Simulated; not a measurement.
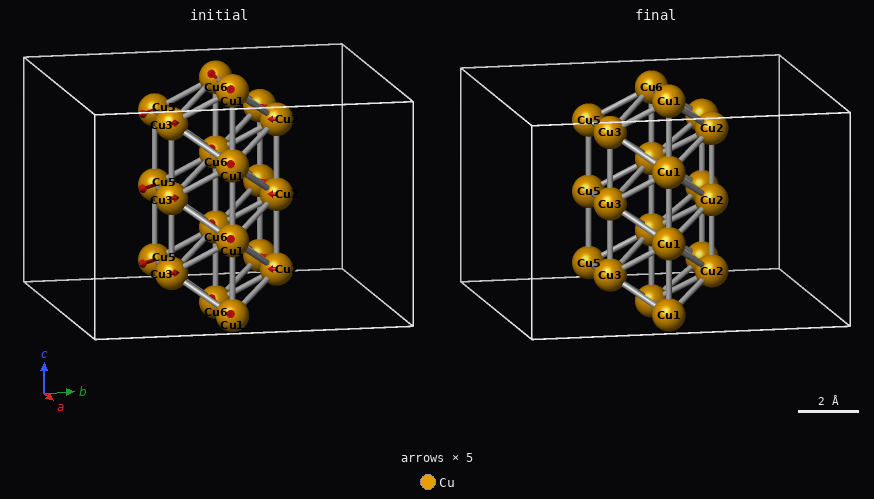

The structure of a wire of composition Cu before (left) and after (right) a relaxation, at one scale. The red arrows give the displacements (the part carried along by the change of the cell is left out), 5 times their true length.

Style: ball-and-stick. Shown: the 3 repeat of the cell, with the vacuum cut short, slightly off an axis.

Case: wire along [1 1 0], 6 atoms a period.

Method: DFT PBE, scalar-relativistic, plane waves, PAW. (plane-wave cutoff 420 eV; k-point mesh 1 × 1 × 21; occupations gaussian; smearing width 0.05 eV; no spin polarisation; cell relaxed at fixed a, b, alpha, beta, gamma; force threshold 0.02 eV/Å; at most 45 steps)

**What changed between the two?**

Over 5 accepted moves (6 points after the start) the energy falls by 0.309 eV per cell of the calculation. The largest force component goes from 0.56 to 0.01 eV/Å. The SCF was repeated once at an unchanged geometry on a basis and grid sized afresh for the cell, which shifted the energy by 3.8 meV per cell of the calculation at most. The largest moves relative to the structure's centre, 0.21 Å, are those of Cu atoms. Along the periodic axis the drawn cell goes c 7.700 → 7.326 Å (−4.9 %). Some distances before and after: Cu–Cu 2.567 → 2.394 Å, Cu–Cu 2.567 → 2.442 Å, Cu–Cu 2.567 → 2.641 Å, Cu–Cu 2.567 → 2.493 Å. Among the angles between lasting bonds that change: Cu–Cu–Cu 60.0° → 63.6°.

Limits of the set-up: the k-point mesh may be coarse for a cell with partly filled bands.

Run time: the PBE cell relaxation behind this (6 atoms in its input) took 2 min of wall time on 4 threads of Arm Neoverse V2, with a peak memory of 1 GiB. Launch command: `dft run input.yaml --threads 4 --pin off --max-ram 11264MiB --backend cpu --events-out ev --progress --plain --runs-dir out`. The host was shared, so the time is rough. The program was a development build.
